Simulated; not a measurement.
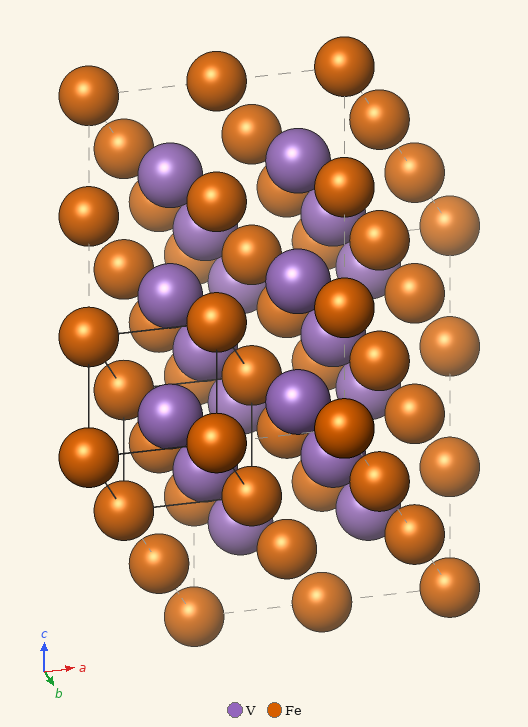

Spheres-only drawing of the structure, looking from a general direction. The solid box is one conventional unit cell, and 2×3×3 cells are shown.

The formula is VFe. The space group is Pm-3m (No. 221); the lattice is primitive cubic. The structure is of the kind named caesium chloride (CsCl, B2) type. It has 2 atoms to the cell (1 V, 1 Fe). Each V is bonded to eight Fe in a cubic arrangement. Fe bonds to eight V in a cubic arrangement. Some metal-metal contacts may not be counted.

Its origin is a structure listed in the Materials Project. Earlier steps of the study may have refined or changed the cell and positions. The program was used for an electronic-structure calculation on it.

At this level of theory the cell isn't at rest (stretched, at -25 GPa), so its distances can differ from those at equilibrium, the more so the softer the solid.

The PBE+U single point behind this (2 atoms in its input) took 4.2 s on one thread (processor not recorded). The command was `dft run input.yaml --threads 1 --pin off --max-ram 1331MiB --backend cpu --events-out ev --progress --plain --runs-dir out`. The program was a development build.
